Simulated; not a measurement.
## Au: single-point calculation (part 2 of 2)

Au (slab, 15 atoms in the cell); DFT PBE, scalar-relativistic, plane waves, PAW, no spin polarisation; cutoff 420 eV, 8×4×1 k-mesh, Gaussian smearing of 0.1 eV. The structure derives from an entry of the Crystallography Open Database. It belongs to a series of runs on one base structure; here: the film alone at its places in the stack.

**Output, continued**
```
  k-point 2: bands = ["-104.3641", "-104.3521", "-104.3495", "-104.3455", "-104.3439", "-104.3418", "-104.3171", "-104.3082", "-104.3053", "-103.8959", "-103.8747", "-103.8714", "-103.8362", "-103.8317", "-103.6177", "-55.9122", "-55.9074", "-55.8939", "-55.8565", "-55.8399", "-55.8186", "-55.8099", "-55.8066", "-55.8001", "-55.7978", "-55.7975", "-55.7960", "-55.7865", "-55.7843", "-55.7805", "-55.7732", "-55.7718", "-55.7694", "-55.7594", "-55.7585", "-55.7556", "-55.7443", "-55.7386", "-55.7359", "-55.7280",
      "-55.7150", "-55.7144", "-55.4923", "-55.4275", "-55.3804", "-55.3686", "-55.3550", "-55.3259", "-55.3237", "-55.3201", "-55.2767", "-55.2754", "-55.2700", "-55.2693", "-55.2601", "-55.2347", "-55.2254", "-55.1485", "-55.0540", "-55.0270", "-7.1624", "-7.0857", "-5.7663", "-5.6990", "-5.4182", "-5.2116", "-5.1882", "-5.0136", "-5.0005", "-4.9633", "-4.7302", "-4.6725", "-4.6061", "-4.5946", "-4.5135", "-4.4859", "-4.2577", "-4.2243", "-4.2068", "-4.1904",
      "-4.1074", "-4.0732", "-4.0128", "-3.9391", "-3.8517", "-3.7722", "-3.6997", "-3.6848", "-3.6825", "-3.6030", "-3.5421", "-3.5198", "-3.4217", "-3.3899", "-3.3119", "-3.1024", "-3.0718", "-3.0274", "-2.9905", "-2.9792", "-2.7836", "-2.6860", "-2.6806", "-2.4347", "-2.3874", "-2.3657", "-2.3456", "-2.2493", "-2.2347", "-2.1092", "-2.0692", "-2.0516", "-1.9368", "-1.8988", "-1.7640", "-1.7258", "-1.6888", "-1.6677", "-1.6575", "-1.5693",
      "-1.5380", "-1.5247", "-1.5082", "-1.4980", "-1.4459", "-1.4020", "-1.3990", "-1.3039", "-1.2928", "-1.2783", "-1.2222", "-1.1098", "-1.0955", "-1.0945", "-0.9849", "-0.8757", "-0.7206", "-0.7158", "-0.5871", "-0.2740", "-0.2176", "1.4401", "1.5553", "1.8829", "1.9618", "1.9807", "2.1921", "2.8990", "4.4244", "4.5889", "4.6493", "4.7066", "4.9162", "5.6850", "5.9827", "6.0111", "6.0403", "6.0422", "6.4510", "6.4512",
      "6.6682", "6.6998", "6.8272", "6.8390", "7.0658", "7.0710", "7.7151", "7.7218", "7.9667", "8.0706", "8.0783"]
  k-point 17: bands = ["-104.3638", "-104.3516", "-104.3492", "-104.3453", "-104.3448", "-104.3420", "-104.3165", "-104.3089", "-104.3054", "-103.8960", "-103.8747", "-103.8714", "-103.8362", "-103.8317", "-103.6177", "-55.9196", "-55.9157", "-55.8975", "-55.8445", "-55.8386", "-55.8309", "-55.8273", "-55.8248", "-55.8044", "-55.8022", "-55.7936", "-55.7911", "-55.7827", "-55.7754", "-55.7738", "-55.7728", "-55.7672", "-55.7607", "-55.7598", "-55.7584", "-55.7582", "-55.7495", "-55.7427", "-55.7355", "-55.7162",
      "-55.7144", "-55.7121", "-55.4871", "-55.4258", "-55.3803", "-55.3688", "-55.3556", "-55.3279", "-55.3209", "-55.3201", "-55.2776", "-55.2732", "-55.2692", "-55.2671", "-55.2616", "-55.2335", "-55.2255", "-55.1484", "-55.0542", "-55.0269", "-5.5178", "-5.4536", "-5.3754", "-5.3751", "-5.3258", "-5.2914", "-5.2090", "-5.1619", "-4.8515", "-4.7717", "-4.6884", "-4.4951", "-4.4739", "-4.3762", "-4.3126", "-4.2215", "-4.1362", "-4.1249", "-4.1232", "-3.9946",
      "-3.9637", "-3.7068", "-3.6875", "-3.6148", "-3.6065", "-3.5873", "-3.5724", "-3.5334", "-3.5275", "-3.4973", "-3.3418", "-3.3310", "-3.2902", "-3.2746", "-3.2309", "-3.1352", "-3.0945", "-3.0832", "-3.0488", "-3.0289", "-2.9584", "-2.8749", "-2.7827", "-2.7698", "-2.7494", "-2.7143", "-2.5374", "-2.4846", "-2.3980", "-2.2534", "-2.2284", "-2.2136", "-2.1286", "-2.1121", "-2.1069", "-2.0541", "-1.9941", "-1.9924", "-1.9733", "-1.9444",
      "-1.9179", "-1.8720", "-1.7830", "-1.5111", "-1.4640", "-1.4526", "-1.4454", "-1.4393", "-1.2283", "-1.1899", "-0.9466", "-0.9336", "-0.8332", "-0.7787", "-0.7786", "-0.7516", "-0.6444", "-0.6429", "-0.6403", "-0.0796", "-0.0698", "0.5852", "0.6237", "1.5585", "1.6984", "1.7170", "1.7841", "2.6667", "2.6724", "3.6546", "3.6884", "3.8709", "4.2141", "4.3594", "4.4703", "4.6797", "5.1049", "5.1360", "6.2056", "6.2118",
      "6.3468", "6.9057", "7.0452", "7.6614", "7.6791", "8.0676", "8.2515", "8.2625", "8.3509", "8.3783", "8.4402"]
```

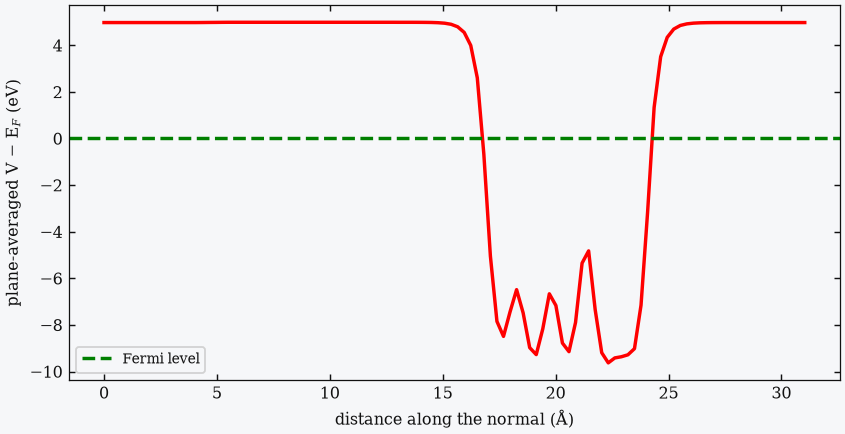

*Plane average of the electrostatic potential energy of an electron across the cell, from the Fermi level.*

The vacuum level lies 4.98 eV above the Fermi level.

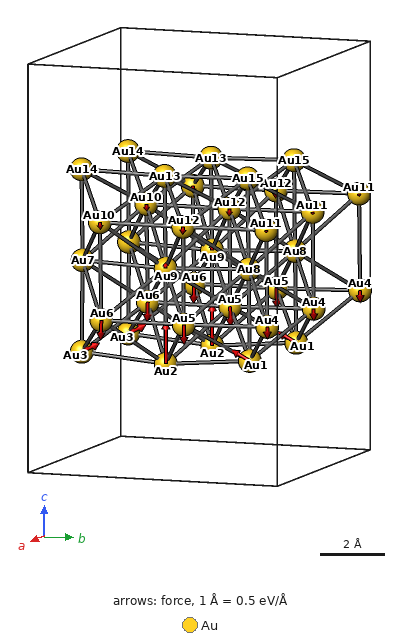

*Forces on the atoms as red arrows (ball-and-stick view of the 2 × 1 repeat of the cell, with the vacuum cut short, seen slightly off an axis; atoms are numbered from 1 in the order of the input); the smallest are left out.*

The largest act on Au2 (0.69 eV/Å); Au1, Au3 (0.35 eV/Å); Au5, Au6 (0.33 eV/Å); Au4 (0.21 eV/Å). The geometry is not a stationary point of this energy.

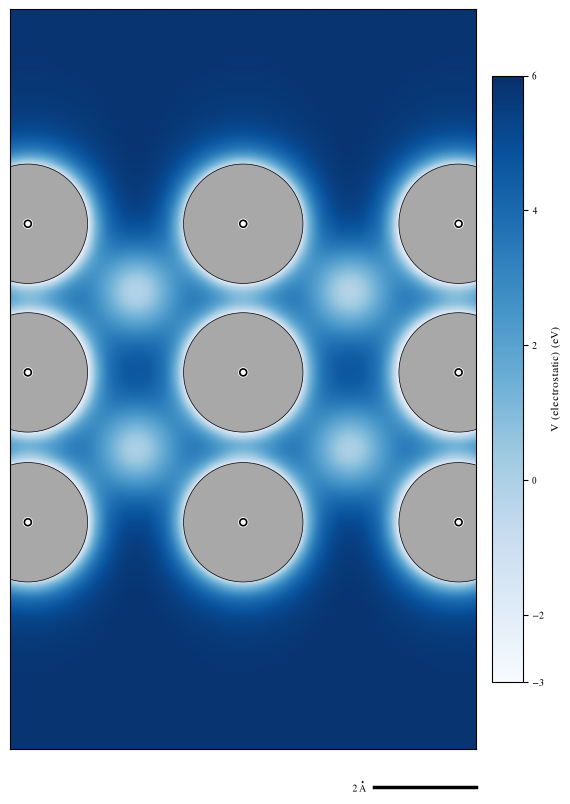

*Electrostatic potential energy of an electron on the (010) plane of the calculation cell, a cut from vacuum to vacuum. Circles mark the nuclei in the plane (Au). Grey discs, where drawn, cover atomic cores.*

Atoms in the plane: Au. The plotted fields are those of the smooth pseudo-waves, so they aren't physical inside the PAW spheres.

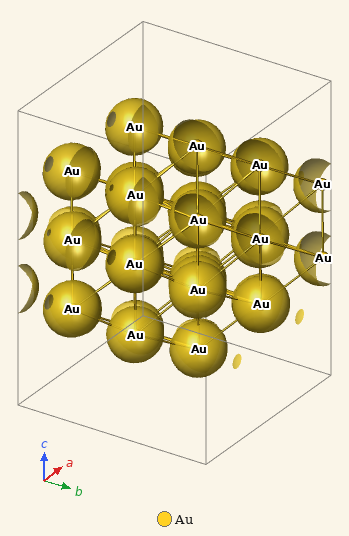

*Isosurface of the valence charge density (pseudo) at 0.6 e/Å³ (yellow), seen at an oblique angle. Sticks mark near contacts.*

At this value the density breaks into separate islands; it holds about 80 % of the electrons treated as valence (semicore included). It is pinched off along the Au–Au (2.75 Å), Au–Au (2.81 Å), Au–Au (2.85 Å) and Au–Au (2.90 Å) contacts. On the grid the lowest density along these lines, outside the cores, is 0.36 e/Å³ (Au–Au, 2.75 Å), 0.32 e/Å³ (Au–Au, 2.81 Å), 0.3 e/Å³ (Au–Au, 2.85 Å) and 0.28 e/Å³ (Au–Au, 2.90 Å).

This output came from the following input.

**Input file**
```yaml
crystal:
  lattice:
    - [4.2144047902, 0.0, 0.0]
    - [0.0, 8.4288095804, 0.0]
    - [0.0, 0.0, 31.3236793731]
  atoms:
    - { symbol: Au, position: [0.4963041915, 0.7955214043, 0.5635293199] }
    - { symbol: Au, position: [0.4962934879, 0.4586569907, 0.5559339398] }
    - { symbol: Au, position: [0.4962768566, 0.1218542619, 0.5636005248] }
    - { symbol: Au, position: [0.9962916393, 0.9585383201, 0.6098971856] }
    - { symbol: Au, position: [0.9963052976, 0.6238305267, 0.6074978083] }
    - { symbol: Au, position: [0.9962831758, 0.2934512996, 0.6075052066] }
    - { symbol: Au, position: [0.4962500485, 0.125052345, 0.6571828829] }
    - { symbol: Au, position: [0.4962809199, 0.7907611225, 0.6571430746] }
    - { symbol: Au, position: [0.496274741, 0.4580073815, 0.6534179492] }
    - { symbol: Au, position: [0.9962014327, 0.2875596015, 0.7075117927] }
    - { symbol: Au, position: [0.996226959, 0.9544417603, 0.7087069347] }
    - { symbol: Au, position: [0.9962214305, 0.6212759191, 0.7074310015] }
    - { symbol: Au, position: [0.4961989288, 0.4538824725, 0.7479279928] }
    - { symbol: Au, position: [0.4962089573, 0.1211084116, 0.7500809973] }
    - { symbol: Au, position: [0.4962240555, 0.7865973548, 0.7499987692] }
basis:
  ecutwfc: 420
kpoints:
  mp_grid: { grid: [8, 4, 1] }
hamiltonian:
  xc: pbe
scf:
  occupations: { method: gaussian, width: 0.1 }
output:
  forces: true
  stress: true
  eigenvalues: true
  write_density: true
  write_potential: true
  elf: true
  volumetric_format: npy
efield:
  axis: 3
  dipole_correction: true
  ramp_width: 0.04
```

Run as:
```bash
dft run input.yaml --threads 8 --pin off --max-ram 20480MiB --backend cpu --events-out ev --progress --plain --runs-dir out
```

**Key numbers**

- outcome: converged
- electrons treated: 285
- free energy: −197235.8584 eV
- work function, top face: 4.98 eV
- work function, bottom face: 4.99 eV
- Fermi energy: 0.847 eV
- gap on the k-point mesh: none (metallic)
- work function (upper face): 4.98 eV
- largest force (length of the vector): 0.685 eV/Å
- hardware: 8 threads of Arm Neoverse V1, 24 GiB of memory available, shared host
- wall time: 91 s (CPU time 12 min)
- peak memory: 7 GiB

Spin–orbit coupling is left out, which matters for Au.
